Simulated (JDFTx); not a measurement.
## MoS₂: band-structure run

- system: MoS₂ (6 atoms in the cell)
- method: Kohn-Sham DFT of a periodic cell, PBEsol, PseudoDojo-SR-PBEsol-0.4.1-standard, no spin polarisation (JDFTx 1.7.0 (patched build))

The structure derives from an entry of the Crystallography Open Database.

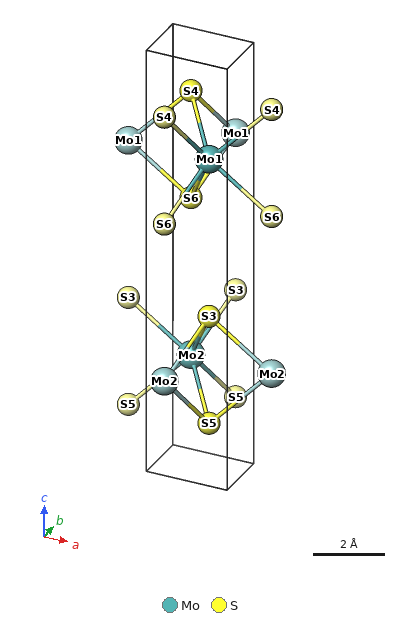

**Figure 1.** The structure as given in the input (ball-and-stick view of the cell of the calculation, seen slightly off an axis; neighbours outside the cell are drawn fainter; atoms are numbered from 1 in the order of the input). An atom can appear more than once, as a periodic image.

**Input**
```
lattice \
    5.9885420889    -2.9942710445     0.0000000000 \
    0.0000000000     5.1862295807     0.0000000000 \
    0.0000000000     0.0000000000    23.2889847599
coords-type Lattice
ion Mo     0.6666666667     0.3333333333     0.7500000000 1
ion Mo     0.3333333333     0.6666666667     0.2500000000 1
ion S      0.6666666667     0.3333333333     0.3770000000 1
ion S      0.3333333333     0.6666666667     0.8770000000 1
ion S      0.6666666667     0.3333333333     0.1230000000 1
ion S      0.3333333333     0.6666666667     0.6230000000 1

ion-species pseudo/Mo.upf
ion-species pseudo/S.upf
elec-cutoff 40 320
elec-ex-corr gga-PBEsol
elec-smearing Fermi 0.0018374661
elec-n-bands 34
electronic-minimize nIterations 30 energyDiffThreshold 1e-06
davidson-band-ratio 1.3
forces-output-coords Cartesian
include path.kpoints
symmetries none
fix-electron-density run.$VAR

dump-name bands.$VAR
dump End Ecomponents EigStats BandEigs Kpoints Forces
```

**File path.kpoints**
```
kpoint +0.0000000000 +0.0000000000 +0.0000000000 0.020000000000
kpoint +0.0714285714 +0.0000000000 +0.0000000000 0.020000000000
kpoint +0.1428571429 +0.0000000000 +0.0000000000 0.020000000000
kpoint +0.2142857143 +0.0000000000 +0.0000000000 0.020000000000
kpoint +0.2857142857 +0.0000000000 +0.0000000000 0.020000000000
kpoint +0.3571428571 +0.0000000000 +0.0000000000 0.020000000000
kpoint +0.4285714286 +0.0000000000 +0.0000000000 0.020000000000
kpoint +0.5000000000 +0.0000000000 +0.0000000000 0.020000000000
kpoint +0.4583333333 +0.0833333333 +0.0000000000 0.020000000000
kpoint +0.4166666667 +0.1666666667 +0.0000000000 0.020000000000
kpoint +0.3750000000 +0.2500000000 +0.0000000000 0.020000000000
kpoint +0.3333333333 +0.3333333333 +0.0000000000 0.020000000000
kpoint +0.2962962963 +0.2962962963 +0.0000000000 0.020000000000
kpoint +0.2592592593 +0.2592592593 +0.0000000000 0.020000000000
kpoint +0.2222222222 +0.2222222222 +0.0000000000 0.020000000000
kpoint +0.1851851852 +0.1851851852 +0.0000000000 0.020000000000
kpoint +0.1481481481 +0.1481481481 +0.0000000000 0.020000000000
kpoint +0.1111111111 +0.1111111111 +0.0000000000 0.020000000000
kpoint +0.0740740741 +0.0740740741 +0.0000000000 0.020000000000
kpoint +0.0370370370 +0.0370370370 +0.0000000000 0.020000000000
kpoint +0.0000000000 +0.0000000000 +0.0000000000 0.020000000000
kpoint +0.0000000000 +0.0000000000 +0.5000000000 0.020000000000
kpoint +0.0625000000 +0.0000000000 +0.5000000000 0.020000000000
kpoint +0.1250000000 +0.0000000000 +0.5000000000 0.020000000000
kpoint +0.1875000000 +0.0000000000 +0.5000000000 0.020000000000
kpoint +0.2500000000 +0.0000000000 +0.5000000000 0.020000000000
kpoint +0.3125000000 +0.0000000000 +0.5000000000 0.020000000000
kpoint +0.3750000000 +0.0000000000 +0.5000000000 0.020000000000
kpoint +0.4375000000 +0.0000000000 +0.5000000000 0.020000000000
kpoint +0.5000000000 +0.0000000000 +0.5000000000 0.020000000000
kpoint +0.4666666667 +0.0666666667 +0.5000000000 0.020000000000
kpoint +0.4333333333 +0.1333333333 +0.5000000000 0.020000000000
kpoint +0.4000000000 +0.2000000000 +0.5000000000 0.020000000000
kpoint +0.3666666667 +0.2666666667 +0.5000000000 0.020000000000
kpoint +0.3333333333 +0.3333333333 +0.5000000000 0.020000000000
kpoint +0.3030303030 +0.3030303030 +0.5000000000 0.020000000000
kpoint +0.2727272727 +0.2727272727 +0.5000000000 0.020000000000
kpoint +0.2424242424 +0.2424242424 +0.5000000000 0.020000000000
kpoint +0.2121212121 +0.2121212121 +0.5000000000 0.020000000000
kpoint +0.1818181818 +0.1818181818 +0.5000000000 0.020000000000
kpoint +0.1515151515 +0.1515151515 +0.5000000000 0.020000000000
kpoint +0.1212121212 +0.1212121212 +0.5000000000 0.020000000000
kpoint +0.0909090909 +0.0909090909 +0.5000000000 0.020000000000
kpoint +0.0606060606 +0.0606060606 +0.5000000000 0.020000000000
kpoint +0.0303030303 +0.0303030303 +0.5000000000 0.020000000000
kpoint +0.0000000000 +0.0000000000 +0.5000000000 0.020000000000
kpoint +0.5000000000 +0.0000000000 +0.5000000000 0.020000000000
kpoint +0.5000000000 +0.0000000000 +0.0000000000 0.020000000000
kpoint +0.3333333333 +0.3333333333 +0.0000000000 0.020000000000
kpoint +0.3333333333 +0.3333333333 +0.5000000000 0.020000000000
```

Hardware: 1 thread of Intel Xeon (Sapphire Rapids), 32 GiB of memory available, shared host.

Launched with:
```bash
jdftx -c 1 -i bands.in -o bands.out
```

**Output**
```
*************** JDFTx 1.7.0 (patched build) ***************

Input parsed successfully to the following command list (including defaults):
[... the input with its defaults ...]

---------- Initializing the Grid ----------
R =
[      5.98854     -2.99427            0  ]
[            0      5.18623            0  ]
[            0            0       23.289  ]
unit cell volume = 723.308
G =
[     1.0492   0.605757         -0  ]
[          0    1.21151          0  ]
[          0         -0   0.269792  ]
Minimum fftbox size, Smin = [  52  52  188  ]
Chosen fftbox size, S = [  54  54  192  ]

---------- Initializing tighter grid for wavefunction operations ----------
R =
[      5.98854     -2.99427            0  ]
[            0      5.18623            0  ]
[            0            0       23.289  ]
unit cell volume = 723.308
G =
[     1.0492   0.605757         -0  ]
[          0    1.21151          0  ]
[          0         -0   0.269792  ]
Minimum fftbox size, Smin = [  36  36  136  ]
Chosen fftbox size, S = [  36  36  140  ]

---------- Exchange Correlation functional ----------
Initalized PBEsol GGA exchange.
Initalized PBEsol GGA correlation.

---------- Setting up pseudopotentials ----------
Width of ionic core gaussian charges (only for fluid interactions / plotting) set to 0

Reading pseudopotential file 'pseudo/Mo.upf':
  'Mo' pseudopotential, 'PBESOL' functional
  Generated using ONCVPSP code by D. R. Hamann
  14 valence electrons, 4 orbitals, 6 projectors, 1001 radial grid points, with lMax = 2
    4S    l: 0   occupation:  2.0   eigenvalue: -2.363064
    4P    l: 1   occupation:  6.0   eigenvalue: -1.413234
    4D    l: 2   occupation:  5.0   eigenvalue: -0.138516
    5S    l: 0   occupation:  1.0   eigenvalue: -0.151378
  Core radius for overlap checks: 1.35 bohrs.

Reading pseudopotential file 'pseudo/S.upf':
  'S' pseudopotential, 'PBESOL' functional
  Generated using ONCVPSP code by D. R. Hamann
  6 valence electrons, 2 orbitals, 6 projectors, 1001 radial grid points, with lMax = 2
    3S    l: 0   occupation:  2.0   eigenvalue: -0.631879
    3P    l: 1   occupation:  4.0   eigenvalue: -0.256451
  Core radius for overlap checks: 1.58 bohrs.

Initialized 2 species with 6 total atoms.

Folded 50 k-points by 1x1x1 to 50 k-points.

---------- Setting up k-points, bands, fillings ----------
No reducable k-points.
Computing the number of bands and number of electrons
Calculating initial fillings.
nElectrons:  52.000000   nBands: 34   nStates: 50

----- Setting up reduced wavefunction bases (one per k-point) -----
average nbasis = 8745.360 , ideal nbasis = 8739.919

---------- Setting up ewald sum ----------
Optimum gaussian width for ewald sums = 2.656599 bohr.
Real space sum over 1183 unit cells with max indices [  6  6  3  ]
Reciprocal space sum over 3751 terms with max indices [  5  5  15  ]

---------- Allocating electronic variables ----------
Reading n from file 'run.n' ... done
Initializing wave functions:  linear combination of atomic orbitals

----------- Band structure minimization -------------
Minimization will be done independently for each quantum number.

---- Minimization of quantum number:     0  [ +0.0000000 +0.0000000 +0.0000000 ]  0.040000000 ----
BandDavidson: Iter:   0  Eband: -0.055063776010493
BandDavidson: Iter:   1  Eband: -0.062465956772857  dEband: -7.402181e-03
BandDavidson: Iter:   2  Eband: -0.063725490703625  dEband: -1.259534e-03
BandDavidson: Iter:   3  Eband: -0.064043406741234  dEband: -3.179160e-04
[... 734 lines of inner loops ...]
BandDavidson: Iter:  10  Eband: -0.074504688034747  dEband: -1.643451e-06
BandDavidson: Iter:  11  Eband: -0.074505510641102  dEband: -8.226064e-07
BandDavidson: Converged (dEband<1.000000e-06)
	FillingsUpdate:  mu: +0.417016138  nElectrons: 52.000000

Dumping 'bands.eigStats' ...
	eMin: -1.856414 at state 21 ( [ +0.000000 +0.000000 +0.500000 ] spin 0 )
	HOMO: +0.401220 at state 20 ( [ +0.000000 +0.000000 +0.000000 ] spin 0 )
	mu  : +0.417016
	LUMO: +0.431949 at state 15 ( [ +0.185185 +0.185185 +0.000000 ] spin 0 )
	eMax: +0.561244 at state 12 ( [ +0.296296 +0.296296 +0.000000 ] spin 0 )
	HOMO-LUMO gap: +0.030729
	Optical gap  : +0.061022 at state 11 ( [ +0.333333 +0.333333 +0.000000 ] spin 0 )
Done!
```

**Key numbers**

```csv
quantity,value
outcome,converged
space group (tolerance 0.01 Å),P6₃/mmc (194)
electrons treated,52
gap on the band path,0.84 eV
wall time,2.5 min
peak memory,0.39 GiB
```

**Notes**

Points of doubt noted for this run: coarse mesh. The k-point mesh may be coarse for a cell of this size, so the results may not be converged.
